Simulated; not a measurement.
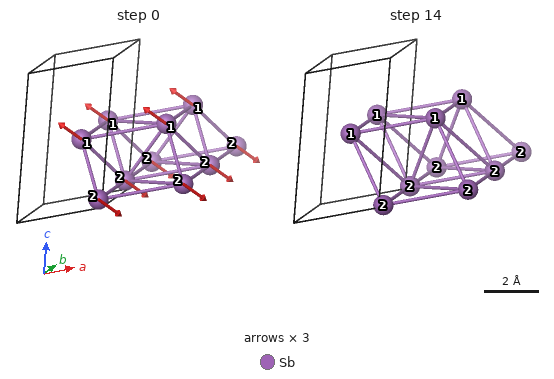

The structure of a crystal of Sb (set up in P-1) before (left) and after (right) a relaxation, at one scale. The red arrows give the displacements, 3 times their true length.

A ball-and-stick model of the cell of the calculation, reduced to other axes, repeated 2 × 2 × 1 with one cell outlined, seen slightly off an axis. Lengths and directions refer to the drawn axes.

The run lets the atoms move in a fixed cell, from this start: strain = -0.04; all atoms moved at random, sigma 0.25 A a component. The cell is held at a strain of −4.0 % (one member of a series).

Computed with an electronic-structure code, Kohn-Sham DFT of a periodic cell, PBE, built-in PAW.

Input
```yaml
crystal:
  lattice:
    - [0.0, -2.37124252, -2.2763928192]
    - [-2.37124252, 0.0, -2.2763928192]
    - [2.37124252, 2.37124252, -4.5527856384]
  atoms:
    - { symbol: Sb, position: [0.48982044, 0.45773603, 0.56014569] }
    - { symbol: Sb, position: [0.01017956, 0.04226397, 0.93985431] }
hamiltonian:
  xc: pbe
  pseudopotentials: { kind: paw }
kpoints:
  mp_grid: { grid: [9, 9, 5] }
scf:
  occupations: { method: fermi_dirac, width: 0.05 }
output:
  forces: true
  stress: true
  eigenvalues: true
relax:
  f_tol: 0.01
  max_steps: 40
```

Launched with:
```bash
dft run input.yaml --threads 2 --pin off --max-ram 5632MiB --backend cpu --events-out ev --progress --plain --runs-dir out
```

Summarise the run.

Answer. The largest moves, 0.42 Å, are those of Sb1 and Sb2. Sb1 goes along [−3 −2 2]. The lattice vectors keep their values. Among the contacts that change: Sb1–Sb2 2.793 → 3.623 Å, Sb1–Sb2 (another image) 3.946 → 3.146 Å, Sb1–Sb2 (another image) 2.745 → 3.122 Å, Sb1–Sb2 (another image) 3.867 → 3.520 Å. The space group stays P-1 (No. 2). The energy falls by 258 meV per atom in 10 accepted moves (14 points after the start). The largest force component goes from 1.7 to 0.0025 eV/Å. The line search rejected the trial steps at points 9, 13 of the run, counted from 0. 2 steps only repeated the SCF at the same geometry. The forces were under the threshold at step 2, but the run went on from there.

Cost: the PBE relaxation behind this (2 atoms in its input) needed 95 s (wall time) on 2 threads of Intel Xeon at 2.7 GHz, with a peak memory of 0.49 GiB. The host was shared, and the program was a development build.
